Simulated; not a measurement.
The coordinates of a crystal:

```
Ta N
1.0
     2.94311    0.00000    0.00000
     0.00000    3.41574    0.00000
     0.00000    0.00000    4.16218
Ta N
2 2
Cartesian
  0.0000 0.0000 2.0811
  1.4716 1.7079 0.0000
  0.0000 0.0000 0.0000
  1.4716 1.7079 2.0811
```

Question: Give a crystallographic description of this input.

Answer: The stoichiometry is TaN. The lattice is body-centred orthorhombic and the space group Immm (No. 71). In the cell are 2 Ta, 2 N, which makes 2 formula units.

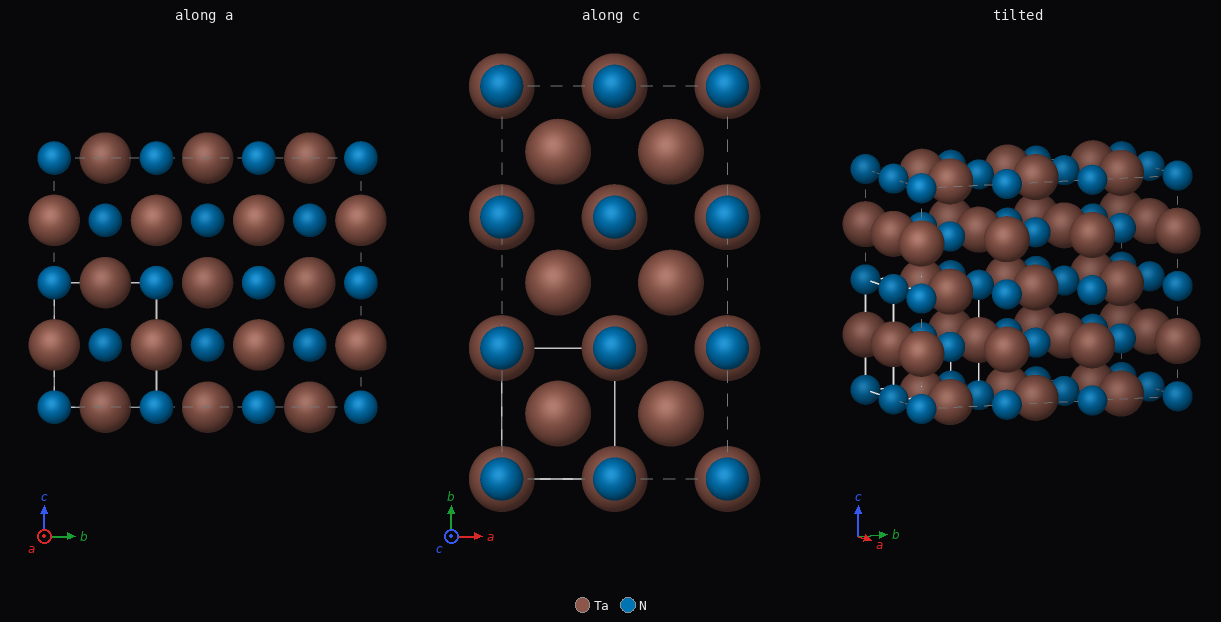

Spheres-only representation of a periodic structure, projected along the a axis, along the c axis and slightly off an axis. The structure is repeated 2×3×2 times; solid lines mark one conventional unit cell. Colours: tantalum brown, nitrogen blue.

Origin of the cell: a structure based on an entry of the Crystallography Open Database. The cell was then strained or its atoms displaced on purpose. The program was used for an electronic-structure calculation on it.

At this level of theory the run's own cell isn't at rest (compressed, at 16 GPa), so its distances can differ from those at equilibrium, the more so the softer the solid.

The PBE single point behind this (6 atoms in its input) took 5.3 s (wall time) on 8 threads of Intel Xeon Platinum 8488C (Sapphire Rapids), with a peak memory of 0.91 GiB. Launch command: `dft run input.yaml --threads 8 --pin off --max-ram 20480MiB --backend cpu --events-out ev --progress --plain --runs-dir out`. The host was shared, so the time is rough. The program was a development build.
